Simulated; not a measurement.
A series of calculations on C

**1. Relaxation**

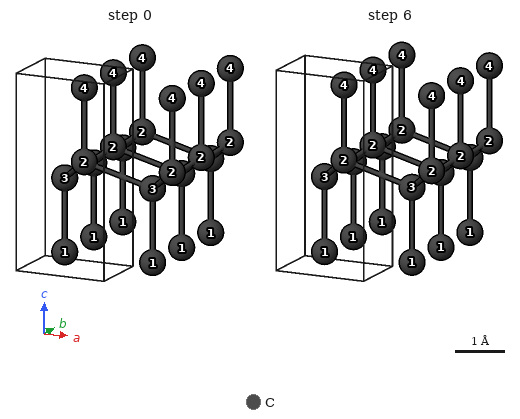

The structure of solid C (set up in P6_3/mmc) before (left) and after (right) a relaxation, at one scale.

Style: ball-and-stick. Shown: the cell of the calculation, repeated 2 × 3 × 1 with one cell outlined, slightly off an axis.

Computed with DFT PBE, scalar-relativistic, plane waves, PAW. (plane-wave cutoff 420 eV; k-point mesh 12 × 12 × 6; occupations gaussian; smearing width 0.02 eV; no spin polarisation; cell and atoms relaxed; force threshold 0.005 eV/Å; at most 80 steps)

> Summarise the run.

No atom moves by more than 0.005 Å relative to the cell. The volume changes by +0.7 %, with a = b 2.522 → 2.512 Å (−0.4 %), c 4.119 → 4.180 Å (+1.5 %). Some distances before and after: C1–C3 1.544 → 1.566 Å. The space group stays P6_3/mmc (No. 194). The energy falls by 5.9 meV per atom in 4 accepted moves (6 points after the start). Largest force component: 0.042 eV/Å at the start, 0.00025 eV/Å at the end. The pressure goes from 3.18 to 0.00 GPa. At 2 points the geometry stayed and the basis and grid were re-selected for the new cell (energy shift of 0.3 meV per atom at most each time). Cost: 5.3 s on 1 thread of Intel(R) Xeon(R) 6975P-C (Granite Rapids), with other jobs on the host, peak memory 0.36 GiB.

**2. Scan**

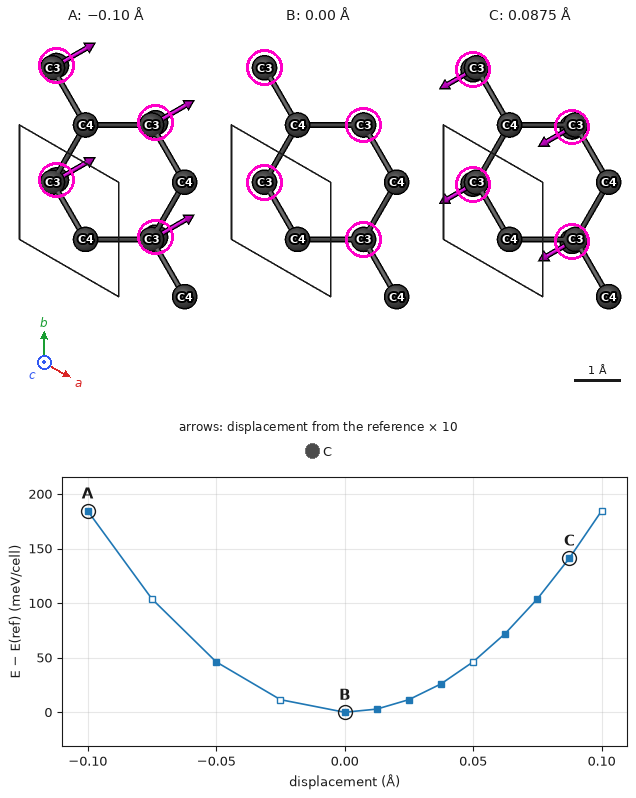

Crystalline C (P6_3/mmc): a C atom (one in each cell of 4 atoms) is moved towards the nearest copy of atom 1 (C) at 2.512 Å, all else fixed. The lettered frames are marked on the plot. Hollow markers are points alike by symmetry, not computed again. Style: ball-and-stick. Shown: the cell of the calculation, repeated 2 × 2 × 1 with one cell outlined, along the c axis. The ringed atoms are those of the scanned coordinate. Purple arrows: displacements from the reference.

These are results of DFT PBE, scalar-relativistic, plane waves, PAW, not measurements. Settings: plane-wave cutoff 420 eV; k-point mesh 12 × 12 × 6; occupations gaussian; smearing width 0.05 eV; no spin polarisation. Energies (free energies at the smearing named) are counted from the relaxed crystal.

**Read off the main features of the energy profile.**

The lowest computed point lies at the displacement 0.00 Å (0.0 meV/cell). The end points stand at 184.4 meV/cell (−0.10 Å) and 184.4 meV/cell (0.10 Å). A fit over the points gives a curvature at zero of about 37 eV/Å². The well is symmetric. At the highest point the shortest interatomic distance is 1.46 Å, against 1.54 Å in the reference. The distortion takes the space group from P6_3/mmc to P1.

**3. Scan**

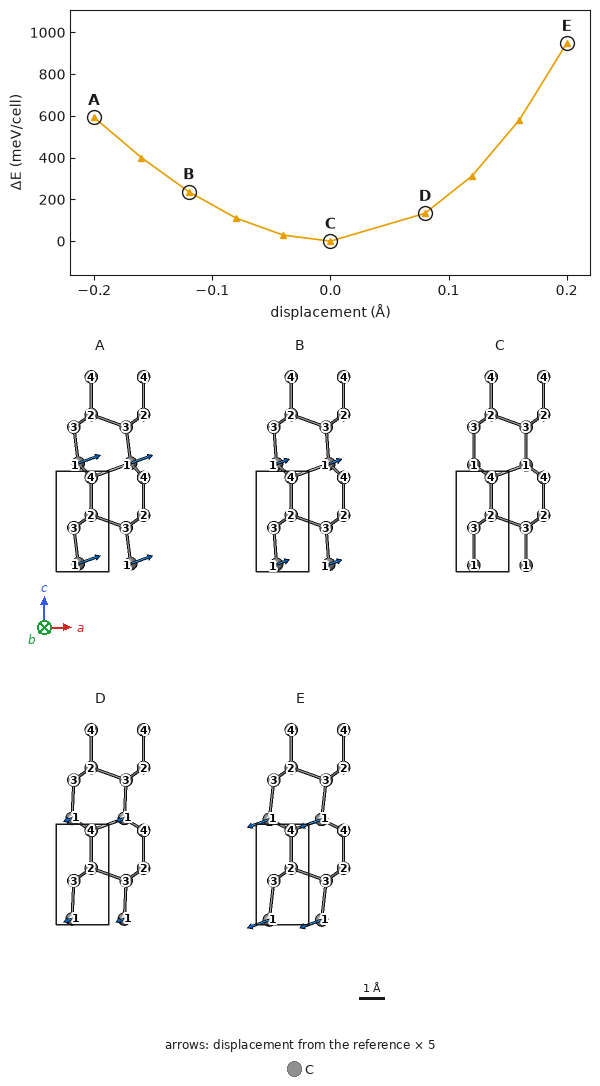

Energy scan for crystalline C (P6_3/mmc), in which C1 (one in each cell of 4 atoms) is moved towards the nearest copy of atom 4 (C) at 1.542 Å, all else fixed. The lettered frames are marked on the plot. The picture is a ball-and-stick view of the cell of the calculation, repeated 2 × 2 × 2 with one cell outlined, seen along the b axis. Blue arrows: displacements from the reference.

These are results of DFT PBE, scalar-relativistic, plane waves, PAW, not measurements. Settings: plane-wave cutoff 420 eV; k-point mesh 12 × 12 × 6; occupations gaussian; smearing width 0.05 eV; no spin polarisation. Energies (free energies at the smearing named) are counted from the relaxed crystal.

Read off the main features of the energy profile.

The lowest computed point lies at the displacement 0.00 Å (0 meV/cell). The end points stand at 593 meV/cell (−0.20 Å) and 947 meV/cell (0.20 Å). A fit over the points gives a curvature at zero of about 38 eV/Å². The well is lopsided: at ±0.20 Å the energy is 1.6 times higher on the positive side. At the highest point the shortest interatomic distance is 1.34 Å, against 1.54 Å in the reference. The distortion takes the space group from P6_3/mmc to Cm.

The computed points:

| displacement (Å) | ΔE (meV/cell) |
| --- | --- |
| −0.20 | 593 |
| −0.16 | 400 |
| −0.12 | 237 |
| −0.08 | 111 |
| −0.04 | 29 |
| 0.00 | 0 |
| 0.08 | 133 |
| 0.12 | 313 |
| 0.16 | 581 |
| 0.20 | 947 |
